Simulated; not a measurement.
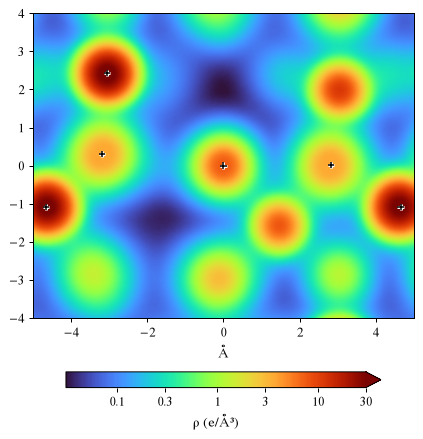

The valence electron density on a plane through atoms (crosses mark nuclei in the plane).

Computed with DFT PBEsol, scalar-relativistic, plane waves, PAW.

Candidates:
A. Ti, a = 2.93 Å, b = 4.97 Å, c = 4.59 Å, α = 90.00°, β = 90.00°, γ = 90.00°. Space group Cmcm; changed on purpose from its base cell (strain +0.0100 x Voigt [1, -1, 0, 0, 0, 0], atoms carried along); computed without spin polarisation.
B. Hf₂N₂O, a = 9.31 Å, b = 5.50 Å, c = 5.81 Å, α = 90.00°, β = 123.36°, γ = 90.00°. Space group Cc; a structure from a database of computed crystals, not necessarily the ambient phase.
C. Al₂Ru, a = 3.12 Å, b = 3.12 Å, c = 8.44 Å, α = 90.00°, β = 90.00°, γ = 90.00°. Space group I4/mmm; a structure from a database of computed crystals, not necessarily the ambient phase; computed without spin polarisation.

Which system is this?

Candidate B: Hf₂N₂O on the (011) plane of the conventional cell, which holds Hf, N and O. Hf–N (2.02 Å): ρ is about 0.99 e/Å³ halfway.

Timing: 3 timed runs behind this (PBEsol single point; inputs of 2 to 10 atoms) needed 14 to 23 s of wall time each, on 1 to 2 threads of Intel Xeon 6975P-C (Granite Rapids). The hosts were shared with other jobs. The program was a development build.
